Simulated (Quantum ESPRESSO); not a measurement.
# SiO2 (P6_422) in Quantum ESPRESSO: notebook

Runs on SiO2. Level: LDA. Tasks: single point, equation of state, band structure.

Program: Quantum ESPRESSO 7.5. These are calculated values, not measurements. Logs are shortened: lines on timing, memory, paths and dates and some standing lists are left out, and cuts for length are marked.

## 1. Starting point

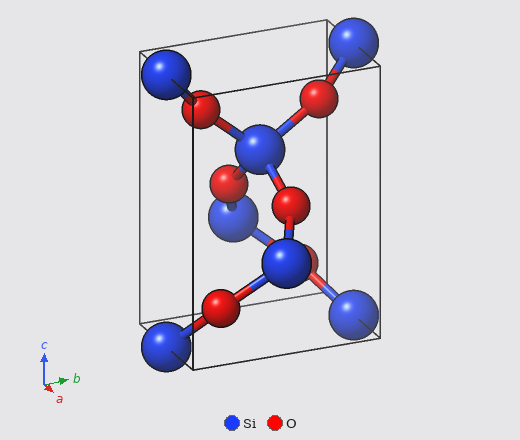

The structure, seen slightly off an axis (silicon blue, oxygen red).

The cell comes from a database or a generator and needn't be the stable form of this composition.

## 2. Single point, LDA, 12.84 Å³/atom

File pw.in:

```
&CONTROL
  calculation = 'scf'
  prefix = 'pwscf'
  outdir = './tmp'
  pseudo_dir = './pseudo'
  tstress = .true.
  disk_io = 'nowf'
/
&SYSTEM
  ibrav = 0
  nat = 9
  ntyp = 2
  ecutwfc = 45
  ecutrho = 360
  nbnd = 33
  occupations = 'smearing'
  smearing = 'fd'
  degauss = 0.00367493
/
&ELECTRONS
  conv_thr = 1.8d-09
  electron_maxstep = 120
  mixing_beta = 0.5
/
ATOMIC_SPECIES
Si    28.0850 si_lda_v1.uspp.F.UPF
O     15.9990 o_lda_v1.2.uspp.F.UPF
CELL_PARAMETERS angstrom
   4.9572172778    0.0000000000    0.0000000000
  -2.4786086389    4.2930760946    0.0000000000
   0.0000000000    0.0000000000    5.4282327260
ATOMIC_POSITIONS crystal
Si     0.5000000000    0.0000000000    0.0000000000
Si     0.5000000000    0.5000000000    0.6666666667
Si     0.0000000000    0.5000000000    0.3333333333
O      0.2086053700    0.7913946300    0.1666666667
O      0.2086053700    0.4172107400    0.5000000000
O      0.4172107400    0.2086053700    0.8333333333
O      0.7913946300    0.2086053700    0.1666666667
O      0.7913946300    0.5827892600    0.5000000000
O      0.5827892600    0.7913946300    0.8333333333
K_POINTS automatic
6 6 5 0 0 0
```

Potentials or basis: GBRV 1.5 LDA.

Launch:

```bash
$ OMP_NUM_THREADS=1 mpirun -n 2 pw.x -nk 2 -in pw.in > pw.out
```

pw.out:

```text
This program is part of the open-source Quantum ESPRESSO suite
     for quantum simulation of materials; please cite
[... 13 lines left out ...]
     --------------------
     sticks:   dense  smooth     PW     G-vecs:    dense   smooth      PW
     Sum        2173    1075    313                89809    31777    4943

     Using Slab Decomposition

     bravais-lattice index     =            0
     lattice parameter (alat)  =       9.3678  a.u.
     unit-cell volume          =     779.5816 (a.u.)^3
     number of atoms/cell      =            9
     number of atomic types    =            2
     number of electrons       =        48.00
     number of Kohn-Sham states=           33
     kinetic-energy cutoff     =      45.0000  Ry
     charge density cutoff     =     360.0000  Ry
     scf convergence threshold =      1.8E-09
     mixing beta               =       0.5000
     number of iterations used =            8  plain     mixing
     Exchange-correlation= SLA  PZ   NOGX NOGC
                           (   1   1   0   0   0   0   0)

     celldm(1)=   9.367783  celldm(2)=   0.000000  celldm(3)=   0.000000
     celldm(4)=   0.000000  celldm(5)=   0.000000  celldm(6)=   0.000000

     crystal axes: (cart. coord. in units of alat)
               a(1) = (   1.000000   0.000000   0.000000 )
               a(2) = (  -0.500000   0.866025   0.000000 )
               a(3) = (   0.000000   0.000000   1.095016 )

     reciprocal axes: (cart. coord. in units 2 pi/alat)
               b(1) = (  1.000000  0.577350 -0.000000 )
               b(2) = (  0.000000  1.154701  0.000000 )
               b(3) = (  0.000000 -0.000000  0.913229 )

     PseudoPot. # 1 for Si read from file:
     si_lda_v1.uspp.F.UPF
     Pseudo is Ultrasoft + core correction, Zval =  4.0
     Generated by new atomic code, or converted to UPF format
     Using radial grid of  899 points,  6 beta functions with:
                l(1) =   0
                l(2) =   0
                l(3) =   1
                l(4) =   1
                l(5) =   2
                l(6) =   2
     Q(r) pseudized with  8 coefficients,  rinner =    0.900   0.900   0.900
                                                       0.900   0.900

     PseudoPot. # 2 for O  read from file:
     o_lda_v1.2.uspp.F.UPF
     Pseudo is Ultrasoft + core correction, Zval =  6.0
     Generated by new atomic code, or converted to UPF format
     Using radial grid of  737 points,  5 beta functions with:
                l(1) =   0
                l(2) =   0
                l(3) =   1
                l(4) =   1
                l(5) =   2
     Q(r) pseudized with  8 coefficients,  rinner =    0.900   0.900   0.900
                                                       0.900   0.900

     atomic species   valence    mass     pseudopotential
     Si                4.00    28.08500     Si( 1.00)
     O                 6.00    15.99900     O ( 1.00)

     12 Sym. Ops. (no inversion) found ( 8 have fractional translation)

   Cartesian axes

     site n.     atom                  positions (alat units)
         1        Si     tau(   1) = (   0.5000000   0.0000000   0.0000000  )
         2        Si     tau(   2) = (   0.2500000   0.4330127   0.7300107  )
         3        Si     tau(   3) = (  -0.2500000   0.4330127   0.3650054  )
         4        O      tau(   4) = (  -0.1870919   0.6853679   0.1825027  )
         5        O      tau(   5) = (   0.0000000   0.3613151   0.5475080  )
         6        O      tau(   6) = (   0.3129081   0.1806575   0.9125134  )
         7        O      tau(   7) = (   0.6870919   0.1806575   0.1825027  )
         8        O      tau(   8) = (   0.5000000   0.5047103   0.5475080  )
         9        O      tau(   9) = (   0.1870919   0.6853679   0.9125134  )

     number of k points=    21  Fermi-Dirac smearing, width (Ry)=  0.0037
                       cart. coord. in units 2pi/alat
        k(    1) = (   0.0000000   0.0000000   0.0000000), wk =   0.0111111
        k(    2) = (   0.0000000   0.0000000   0.1826457), wk =   0.0222222
        k(    3) = (   0.0000000   0.0000000   0.3652914), wk =   0.0222222
        k(    4) = (   0.0000000   0.1924501   0.0000000), wk =   0.0666667
        k(    5) = (   0.0000000   0.1924501   0.1826457), wk =   0.1333333
        k(    6) = (   0.0000000   0.1924501   0.3652914), wk =   0.1333333
[... 13 lines left out ...]
        k(   20) = (   0.3333333   0.5773503   0.1826457), wk =   0.0444444
        k(   21) = (   0.3333333   0.5773503   0.3652914), wk =   0.0444444

     Dense  grid:    89809 G-vectors     FFT dimensions: (  60,  60,  72)

     Smooth grid:    31777 G-vectors     FFT dimensions: (  45,  45,  45)

     Check: negative core charge=   -0.000001

     Initial potential from superposition of free atoms

     starting charge      47.9982, renormalised to      48.0000
     Starting wfcs are   36 randomized atomic wfcs

     Self-consistent Calculation

     iteration #  1     ecut=    45.00 Ry     beta= 0.50
     Davidson diagonalization with overlap
     ethr =  1.00E-02,  avg # of iterations =  3.9

     total energy              =    -222.88217624 Ry
     estimated scf accuracy    <       2.48926741 Ry
[... 57 lines left out ...]
     iteration # 10     ecut=    45.00 Ry     beta= 0.50
     Davidson diagonalization with overlap
     ethr =  9.98E-12,  avg # of iterations =  2.0

     End of self-consistent calculation

          k = 0.0000 0.0000 0.0000 (  3939 PWs)   bands (ev):

   -17.4707 -15.8421 -15.8421 -15.1648 -15.0969 -15.0969  -6.7010  -6.7010
    -3.8907  -3.6264  -3.5283  -3.5283  -1.1246  -1.1246  -1.1141  -0.7149
     0.1738   0.1796   0.1796   0.9589   0.9589   1.5071   1.5071   1.8258
     7.7754  11.0356  11.0356  11.3223  11.3223  12.8650  13.3257  14.3204
    15.5194
[... 59 lines left out ...]
   -16.9800 -16.6132 -15.6567 -15.1572 -15.1272 -15.1141  -7.1076  -5.3818
    -4.6908  -3.7666  -3.4658  -3.1017  -1.3876  -1.2452  -0.6900  -0.5003
    -0.4091   0.2461   0.3123   0.4863   0.9795   1.3567   1.4909   1.8207
    10.0883  11.0261  11.3533  11.6019  11.9035  12.6086  12.6737  13.3673
    13.9658

          k = 0.0000-0.5774 0.0000 (  3984 PWs)   bands (ev):

   -16.9749 -16.4787 -15.8105 -15.1543 -15.1398 -15.1352  -6.8690  -5.7597
    -4.1021  -3.9085  -3.7627  -2.8172  -1.3078  -1.2133  -0.7848  -0.5941
    -0.2479  -0.1695   0.1763   0.7468   0.7595   0.9345   1.6576   2.0363
     9.8623  10.7214  11.6985  11.8282  11.8639  12.1416  13.7083  14.0936
    14.2803

          k = 0.0000-0.5774 0.1826 (  3966 PWs)   bands (ev):

   -16.9576 -16.4709 -15.8465 -15.1508 -15.1398 -15.1357  -6.8076  -5.7311
    -4.4384  -3.8613  -3.4731  -2.9777  -1.3535  -1.2982  -0.7864  -0.5014
    -0.2918  -0.0431   0.3806   0.7103   0.7316   1.0464   1.5897   1.9216
    10.0892  10.8639  11.6157  11.9616  12.0048  12.3493  13.1895  13.2058
    14.1075

          k = 0.0000-0.5774 0.3653 (  3978 PWs)   bands (ev):

   -16.9278 -16.4578 -15.9042 -15.1701 -15.1351 -15.1187  -6.6961  -5.6847
    -4.7638  -3.6994  -3.3132  -3.2395  -1.4394  -1.3878  -0.7081  -0.4758
    -0.3235   0.2705   0.5163   0.6179   0.9186   1.2146   1.3757   1.7027
    10.7285  11.2867  11.5095  11.7301  12.0408  12.4795  12.8585  12.8838
    13.6733
[... 67 lines left out ...]
   -16.8992 -16.3129 -16.0834 -15.1785 -15.1444 -15.1287  -6.3738  -5.8102
    -5.0034  -3.6219  -3.2881  -3.2831  -1.4736  -1.1036  -1.0783  -0.2760
    -0.1867  -0.1456   0.6845   0.9064   0.9816   1.1945   1.2459   1.4900
    11.0235  11.3325  11.6431  11.8527  12.3029  12.3517  12.6633  13.0141
    13.4023

     the Fermi energy is     3.2732 ev

!    total energy              =    -223.60751966 Ry
     estimated scf accuracy    <          1.4E-09 Ry
     smearing contrib. (-TS)   =      -0.00000000 Ry
     internal energy E=F+TS    =    -223.60751966 Ry

     The total energy is F=E-TS. E is the sum of the following terms:
     one-electron contribution =    -117.30946800 Ry
     hartree contribution      =      83.32543888 Ry
     xc contribution           =     -57.66266723 Ry
     ewald contribution        =    -131.96082331 Ry

     convergence has been achieved in  10 iterations

     Computing stress (Cartesian axis) and pressure

          total   stress  (Ry/bohr**3)                   (kbar)     P=      114.78
   0.00077865  -0.00000000   0.00000000          114.54       -0.00        0.00
  -0.00000000   0.00077865  -0.00000000           -0.00      114.54       -0.00
   0.00000000   0.00000000   0.00078351            0.00        0.00      115.26

=------------------------------------------------------------------------------=
   JOB DONE.
=------------------------------------------------------------------------------=
```

It took 30 s on 2 MPI ranks of Intel Xeon 6975P-C (Granite Rapids), shared host; peak memory 0.52 GiB.

Results:

* Free energy: -3042.3353 eV
* Pressure: 11.5 GPa
* Band gap on the k mesh: 5.73 eV, indirect (least direct gap 5.95 eV)

Caveat: an odd mesh through Γ misses points on the zone boundary, where band edges often lie.

## 3. Single point, LDA, 13.11 Å³/atom

pw.in, as its differences from that of step 2:

```diff
@@ -28,5 +28,5 @@
 CELL_PARAMETERS angstrom
-   4.9572172778    0.0000000000    0.0000000000
-  -2.4786086389    4.2930760946    0.0000000000
-   0.0000000000    0.0000000000    5.4282327260
+   4.9921284088    0.0000000000    0.0000000000
+  -2.4960642044    4.3233100210    0.0000000000
+   0.0000000000    0.0000000000    5.4664609765
 ATOMIC_POSITIONS crystal
```

Potentials or basis: GBRV 1.5 LDA.

Launch:

```bash
$ OMP_NUM_THREADS=1 mpirun -n 2 pw.x -nk 2 -in pw.in > pw.out
```

It took 30 s on 2 MPI ranks of Intel Xeon 6975P-C (Granite Rapids), shared host; peak memory 0.52 GiB.

It converged, with:

```
Free energy            : -3042.4768 eV
Pressure               : 6.8 GPa
Band gap on the k mesh : 5.65 eV, indirect (least direct gap 5.86 eV)
```

Caveat: an odd mesh through Γ misses points on the zone boundary, where band edges often lie.

## 4. Single point, LDA, 13.38 Å³/atom

pw.in, as its differences from that of step 3:

```diff
@@ -28,5 +28,5 @@
 CELL_PARAMETERS angstrom
-   4.9921284088    0.0000000000    0.0000000000
-  -2.4960642044    4.3233100210    0.0000000000
-   0.0000000000    0.0000000000    5.4664609765
+   5.0265579686    0.0000000000    0.0000000000
+  -2.5132789843    4.3531268944    0.0000000000
+   0.0000000000    0.0000000000    5.5041618987
 ATOMIC_POSITIONS crystal
```

Launch:

```bash
$ OMP_NUM_THREADS=1 mpirun -n 2 pw.x -nk 2 -in pw.in > pw.out
```

It took 30 s on 2 MPI ranks of Intel Xeon 6975P-C (Granite Rapids), shared host; peak memory 0.52 GiB.

Results (log left out):

```
Free energy            : -3042.5495 eV
Pressure               : 2.5 GPa
Band gap on the k mesh : 5.56 eV, indirect (least direct gap 5.77 eV)
```

Caveat: an odd mesh through Γ misses points on the zone boundary, where band edges often lie.

## 5. Single point, LDA, 13.66 Å³/atom

pw.in, as its differences from that of step 4:

```diff
@@ -28,5 +28,5 @@
 CELL_PARAMETERS angstrom
-   5.0265579686    0.0000000000    0.0000000000
-  -2.5132789843    4.3531268944    0.0000000000
-   0.0000000000    0.0000000000    5.5041618987
+   5.0605222284    0.0000000000    0.0000000000
+  -2.5302611142    4.3825408062    0.0000000000
+   0.0000000000    0.0000000000    5.5413533100
 ATOMIC_POSITIONS crystal
```

Launch:

```bash
$ OMP_NUM_THREADS=1 mpirun -n 2 pw.x -nk 2 -in pw.in > pw.out
```

It took 27 s on 2 MPI ranks of Intel Xeon 6975P-C (Granite Rapids), shared host; peak memory 0.52 GiB.

It converged, with:

| Property | Result |
| --- | --- |
| Free energy | -3042.5599 eV |
| Pressure | -1.4 GPa |
| Band gap on the k mesh | 5.46 eV, indirect (least direct gap 5.66 eV) |

Caveat: an odd mesh through Γ misses points on the zone boundary, where band edges often lie.

## 6. Single point, LDA, 13.93 Å³/atom

pw.in, as its differences from that of step 5:

```diff
@@ -28,5 +28,5 @@
 CELL_PARAMETERS angstrom
-   5.0605222284    0.0000000000    0.0000000000
-  -2.5302611142    4.3825408062    0.0000000000
-   0.0000000000    0.0000000000    5.5413533100
+   5.0940365973    0.0000000000    0.0000000000
+  -2.5470182987    4.4115651011    0.0000000000
+   0.0000000000    0.0000000000    5.5780520835
 ATOMIC_POSITIONS crystal
```

Potentials or basis: GBRV 1.5 LDA.

Launch:

```bash
$ OMP_NUM_THREADS=1 mpirun -n 2 pw.x -nk 2 -in pw.in > pw.out
```

Wall time 29 s (2 MPI ranks of Intel Xeon 6975P-C (Granite Rapids), shared host); peak memory 0.52 GiB.

The run converged. Its results:

| Item | Value |
| --- | --- |
| Free energy | -3042.5140 eV |
| Pressure | -4.8 GPa |
| Band gap on the k mesh | 5.36 eV, indirect (least direct gap 5.55 eV) |

Caveat: an odd mesh through Γ misses points on the zone boundary, where band edges often lie.

## 7. Single point, LDA, 14.20 Å³/atom

pw.in, as its differences from that of step 6:

```diff
@@ -28,5 +28,5 @@
 CELL_PARAMETERS angstrom
-   5.0940365973    0.0000000000    0.0000000000
-  -2.5470182987    4.4115651011    0.0000000000
-   0.0000000000    0.0000000000    5.5780520835
+   5.1271156839    0.0000000000    0.0000000000
+  -2.5635578420    4.4402124304    0.0000000000
+   0.0000000000    0.0000000000    5.6142742159
 ATOMIC_POSITIONS crystal
```

Launch:

```bash
$ OMP_NUM_THREADS=1 mpirun -n 2 pw.x -nk 2 -in pw.in > pw.out
```

Wall time 34 s (2 MPI ranks of Intel Xeon 6975P-C (Granite Rapids), shared host); peak memory 0.56 GiB.

Results (log left out):

| Property | Result |
| --- | --- |
| Free energy | -3042.4173 eV |
| Pressure | -8.0 GPa |
| Band gap on the k mesh | 5.24 eV, indirect (least direct gap 5.44 eV) |

Caveat: an odd mesh through Γ misses points on the zone boundary, where band edges often lie.

## 8. Single point, LDA, 14.47 Å³/atom

pw.in, as its differences from that of step 7:

```diff
@@ -28,5 +28,5 @@
 CELL_PARAMETERS angstrom
-   5.1271156839    0.0000000000    0.0000000000
-  -2.5635578420    4.4402124304    0.0000000000
-   0.0000000000    0.0000000000    5.6142742159
+   5.1597733522    0.0000000000    0.0000000000
+  -2.5798866761    4.4684948008    0.0000000000
+   0.0000000000    0.0000000000    5.6500348884
 ATOMIC_POSITIONS crystal
```

Launch:

```bash
$ OMP_NUM_THREADS=1 mpirun -n 2 pw.x -nk 2 -in pw.in > pw.out
```

It took 30 s on 2 MPI ranks of Intel Xeon 6975P-C (Granite Rapids), shared host; peak memory 0.56 GiB.

The run converged. Its results:

```yaml
Free_energy: -3042.2746 eV
Pressure: -10.8 GPa
Band_gap_on_the_k_mesh: 5.12 eV, indirect (least direct gap 5.31 eV)
```

Caveat: an odd mesh through Γ misses points on the zone boundary, where band edges often lie.

## 9. Equation of state, LDA

Potentials or basis: GBRV 1.5 LDA.

This step only gathers the single runs of the series.

Results:

| Item | Value |
| --- | --- |
| Equilibrium volume | 13.57 Å³/atom |
| Bulk modulus at fixed shape and positions | 188 GPa |
| Pressure derivative of the bulk modulus | 4.0 |

Energy against volume, from the lowest point:
```
volume (Å³/atom)  energy (meV/atom)
          12.836              24.96
          13.109               9.24
          13.382               1.15
          13.655               0.00
          13.928               5.10
          14.201              15.85
          14.474              31.69
```

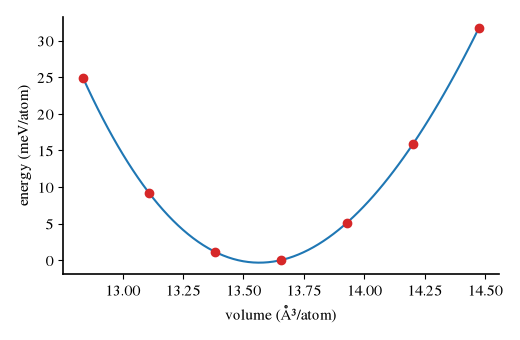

The points and the Birch-Murnaghan fit.

Caveat: the cell was scaled at fixed shape and fractional positions, which overstates the stiffness of a crystal with free parameters, most of all of layers and chains.

[end of part 1 of 2]
